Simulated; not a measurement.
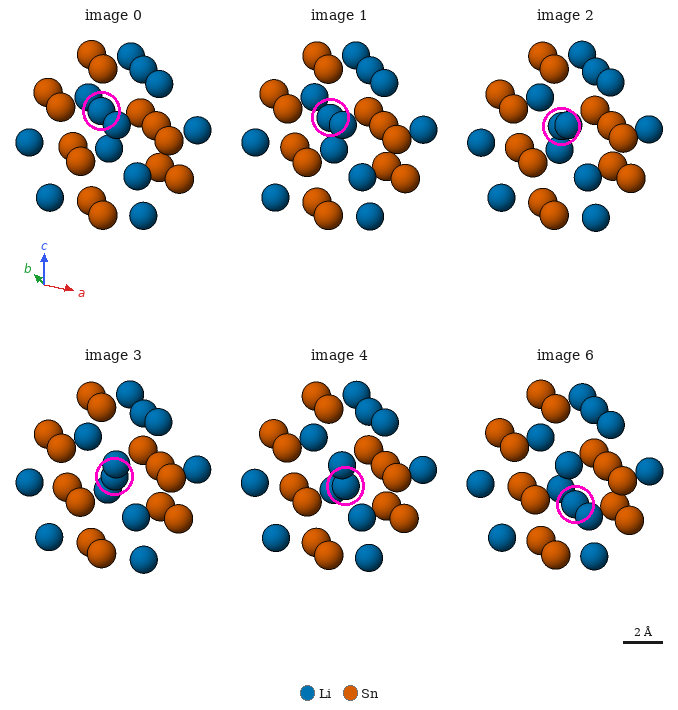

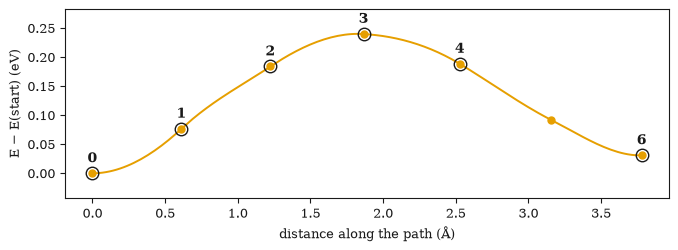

NEB run on a defect cell of composition Li11Sn12 with a Li vacancy (23 atoms in the cell). Images are numbered from 0 (start) to 6 (end). Style: spheres-only. Shown: the atoms within 5.2 Å of the middle of the path, slightly off an axis. The moving atom is ringed, with any periodic copies.

Computed with an electronic-structure code, DFT, PAW plane waves, PBEsol. Run with plane-wave cutoff 420 eV; k-point mesh 2 × 2 × 2; cold smearing 0.15 eV; 5 movable images; climbing image; force threshold 0.1 eV/Å; iteration limit 40.

Q: Read off the barrier and say what moves.

A: It is a vacancy jump: a nearby atom moves into the empty site and leaves its own site empty. A Li atom travels furthest, 3.16 Å from end to end, along [1 0 −3], on a path that bends up to 0.20 Å away from the straight line. At the highest image its nearest neighbour (Sn) is 2.79 Å away, against 2.97 Å at the start, and the surrounding atoms stand up to 0.32 Å off the mean of their end positions. The energy climbs by 0.240 eV to image 3 and then falls by 0.209 eV, so the end point sits at +0.031 eV. The band converged in 10 iterations. The largest component of the band force went from 0.64 to 0.084 eV/Å. The climbing image converged on the top of the path. Its curvatures weren't checked. The force threshold of 0.1 eV/Å is loose, so the barrier is approximate.

Limits of the set-up: the k-point mesh is coarse for a cell with partly filled bands; the periodic images lie only 6.4 Å apart, so the values are limited by the cell's size.

The run took 11 min on 4 threads of AMD EPYC 7R43 64-Core Processor (Zen 3), with other jobs on the host, peak memory 3.4 GiB.
